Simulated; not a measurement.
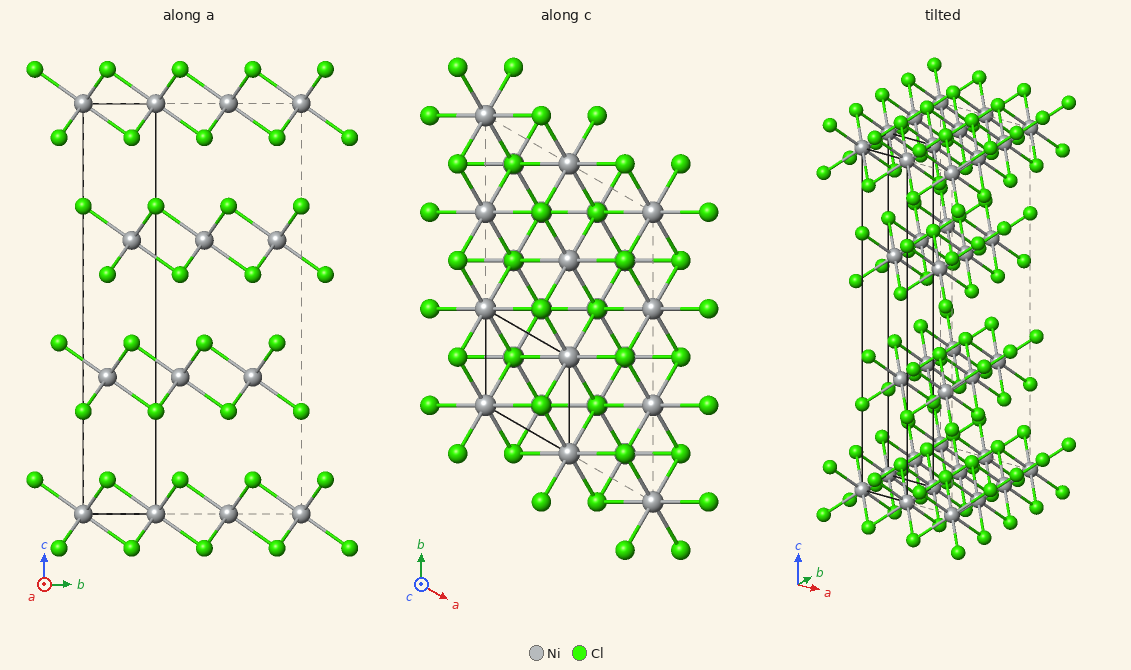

The image is a ball-and-stick drawing of a crystal, viewed along the a axis, along the c axis and slightly off an axis. The solid frame is a single conventional unit cell within a 2×3×1 block. A few atoms beyond the faces are included. Cell: a = 3.205 Å, b = 3.205 Å, c = 15.680 Å, α = 90.00°, β = 90.00°, γ = 120.00°.

Notes on the structure:

- Formula: NiCl2.
- It is rhombohedral (trigonal R), space group R-3m (No. 166).
- Type of structure: cadmium chloride (CdCl₂) type.
- The cell comprises 3 formula units: 3 Ni, 6 Cl.
- Ni is coordinated by six Cl in an octahedral arrangement at about 2.3 Å. Cl is coordinated by three Ni in a trigonal pyramidal arrangement at about 2.3 Å.
- The contacts within bonding distance build NiCl2 layers parallel to (001).

It goes back to a structure as deposited in the Crystallography Open Database. The cell was then strained or its atoms displaced on purpose. A calculation with the program used it as input.

At this level of theory the cell isn't at rest (compressed, at 21 GPa and forces up to 0.7 eV/Å), so its distances can differ from those at equilibrium, the more so the softer the solid.

The run behind this (3 atoms in its input) took 35 s of wall time on 2 threads of Intel Xeon Platinum 8488C (Sapphire Rapids), with a peak memory of 1.1 GiB. The command was `dft run input.yaml --threads 2 --pin off --max-ram 6144MiB --backend cpu --events-out ev --progress --plain --runs-dir out`. The host was shared, and the program was a development build.
